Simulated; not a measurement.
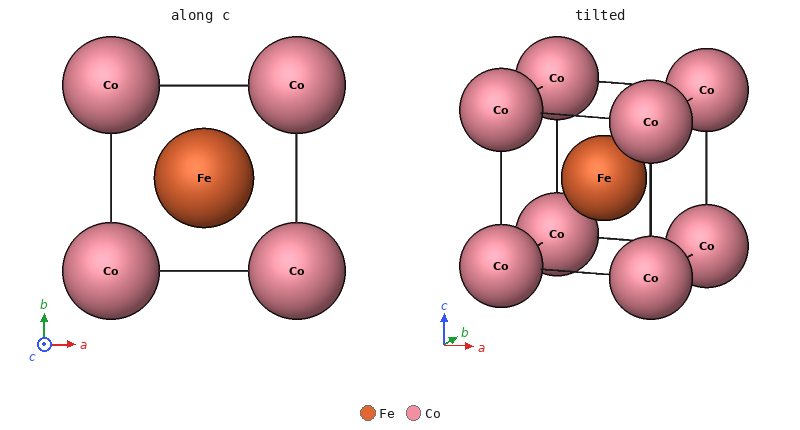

View along the c axis and slightly off an axis, drawn as a spheres-only model. Thin lines show the simulation cell, with boundary atoms drawn in all their periodic places.

This input was run:
```yaml
crystal:
  lattice:
    - [2.7568348684, 0.0, 0.0]
    - [0.0, 2.7568348684, 0.0]
    - [0.0, 0.0, 2.7568348684]
  atoms:
    - { symbol: Fe, position: [0.5, 0.5, 0.5], spin: 3.09 }
    - { symbol: Co, position: [0.0, 0.0, 0.0], spin: 2.02 }
basis:
  ecutwfc: 420
kpoints:
  mp_grid: { grid: [14, 14, 14] }
hamiltonian:
  xc: pbe
scf:
  occupations: { method: gaussian, width: 0.1 }
output:
  forces: true
  stress: true
  eigenvalues: true
  populations: true
magnetization:
  spin_polarized: true
```
Run as:
```sh
dft run input.yaml --threads 1 --pin off --max-ram 2560MiB --backend cpu --events-out ev --progress --plain --runs-dir out
```

Results below were computed with DFT PBE, scalar-relativistic, plane waves, PAW; the settings were wavefunction cutoff 420 eV, k-point mesh 14×14×14, Gaussian smearing of 0.1 eV, collinear spins.

Question: Is it conducting or gapped at this level?

Answer: No gap: in this calculation bands cross the Fermi level.

Question: Which way would the volume go on relaxing?

Answer: The computed pressure is 22.6 GPa (compressed: it would expand).

Question: Do moments form?

Answer: Yes: the net moment is 4.4 μB and the absolute magnetisation 4.6 μB for the cell drawn.

It derives from a structure based on an entry of the Crystallography Open Database. The cell was then strained or its atoms displaced on purpose. A calculation with the program used it as input.

At this level of theory the cell isn't at rest (compressed, at 23 GPa), so its distances can differ from those at equilibrium, the more so the softer the solid, and its magnetic state may change on relaxation.

Cost: a run of the PBE single point behind this (2 atoms in its input) took 12 s on one thread of Arm Neoverse V1. The host was shared, so the time is rough. The program was a development build.
